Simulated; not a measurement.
# CaSi (Cmcm): equation of state

How stiff is CaSi in PBEsol, and what volume does it want? The cell is scaled to several volumes.

Everything below comes from runs of the program. Logs are shortened: lines on timing, memory, paths and dates and some standing lists are left out, and cuts for length are marked.

## Step 1: Starting point

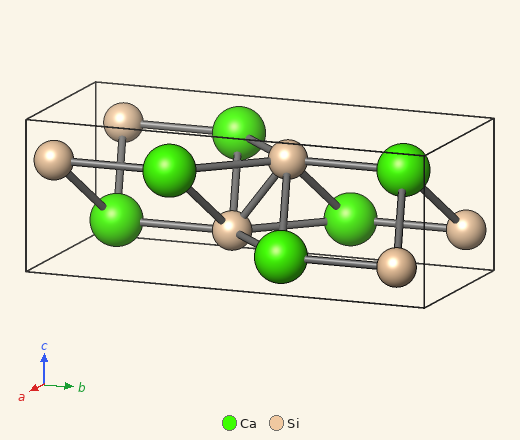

The structure, seen slightly off an axis (calcium green, silicon light orange).

## Step 2: Equation of state, PBEsol

Potentials or basis: all-electron LAPW, scalar-relativistic.

This step only gathers the single runs of the series.

What came out:

```yaml
Equilibrium_volume: 22.99 Å³/atom
Bulk_modulus_at_fixed_shape_and_positions: 60 GPa
Pressure_derivative_of_the_bulk_modulus: 4.3
```

Energy against volume, from the lowest point:
```
volume (Å³/atom)  energy (meV/atom)
          22.764               0.00
          23.248               0.07
          23.733               3.73
          24.217              10.59
          24.701              20.33
          25.186              32.65
          25.670              47.27
```

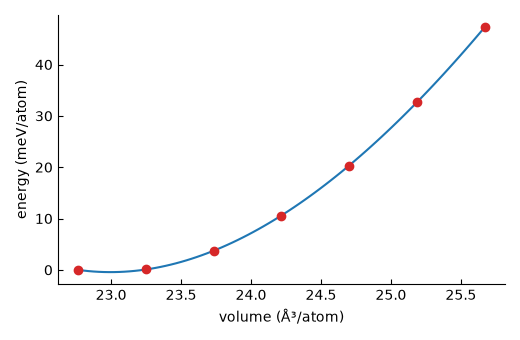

E(V) and its fit.

Caveat: the cell was scaled at fixed shape and fractional positions, which overstates the stiffness of a crystal with free parameters, most of all of layers and chains.

Run time: the PBEsol equation of state behind this (4 atoms in its input) took 68 s (wall time) on 2 threads of Arm Neoverse V2. The host was shared with other jobs. The program was a development build.
